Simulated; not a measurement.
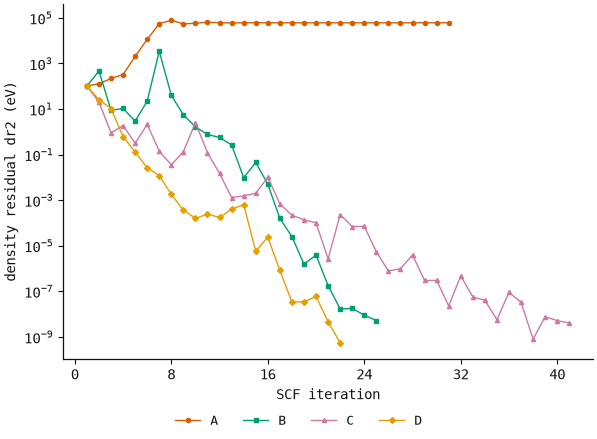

Several SCF runs on one cell, each with SCF settings of its own.
The run: Ti₃O (P-31c, 16 atoms in the cell), by the program, DFT, PBE, PAW, plane waves, scalar-relativistic; cutoff 420 eV, 4×4×2 k-mesh, Fermi–Dirac smearing of 0.03 eV, collinear spins.

A: linear mixing, beta 0.5, no preconditioner
B: Anderson, beta 0.8, history 12, no preconditioner
C: MSR1 mixing, preconditioner none
D: default SCF settings

Question: How did each run end?

Answer: Run D converged in 22 iterations. Run B converged in 25 iterations. Run C converged in 41 iterations. Run A was cut off by the time limit at iteration 31 (divergence).

Question: Which is quickest by iteration count?

Answer: Run D (default SCF settings), with 22 against 25 for the next.

The converged runs agree in energy within 1 meV per atom.

Run times: 4 timed runs behind this (inputs of 16 atoms; 1 unconverged or failed) lasted 81 s to 12 min of wall time each, on 2 threads of Arm Neoverse V1. The hosts were shared with other jobs. The program was a development build.
